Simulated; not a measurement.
System: GaP, space group P6_3mc (No. 186).

Starting cell:
```
Ga P
1.0
     3.69643    0.00000    0.00000
    -1.84821    3.20120    0.00000
     0.00000    0.00000    6.11435
Ga P
2 2
Cartesian
  1.8482 1.0671 3.0613
  0.0000 2.1341 0.0041
  1.8482 1.0671 5.3398
  0.0000 2.1341 2.2826
```

Method: infrared-active and silent optical phonons at the zone centre of an insulator with atoms at rest in the given cell, intensity summed over the level, zero macroscopic field, imaginary frequencies are negative; PAW. Level: PBE, no spin polarisation.

| setting | value |
| --- | --- |
| wave cutoff | 420 eV |
| k mesh | 12×12×6 |
| occupations | fixed |
| pressure | 15 GPa |

What does the calculation give for the infrared spectrum of the zone-centre phonons?

The strongest infrared line is at 408.6 cm⁻¹, followed by 409.2 (59 % of it).

```
frequency (cm⁻¹)  degeneracy  infrared ((D/Å)²/amu)
            56.4           2                      0
           250.8           1                      0
           406.4           2                      0
           408.6           2                   14.7
           409.2           1                   8.72
           426.1           1                      0
```

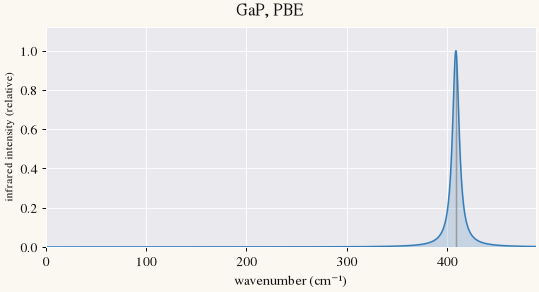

Lines are broadened by Lorentzians of 8 cm⁻¹ full width; the spectrum is scaled to its strongest line. These are zero-field (TO) frequencies; inactive modes don't show.

Limits of the calculation: response not fully shown to be converged on the k mesh.

Cost: the PBE phonon run behind this took 5.5 min of wall time on one thread of Intel Xeon Platinum 8488C (Sapphire Rapids), with a peak memory of 1.9 GiB. Launch command: `dft run input.yaml --threads 1 --pin off --max-ram 3072MiB --backend cpu --events-out ev --progress --plain --runs-dir out`. The host was shared, so the time is rough. The program was a development build.
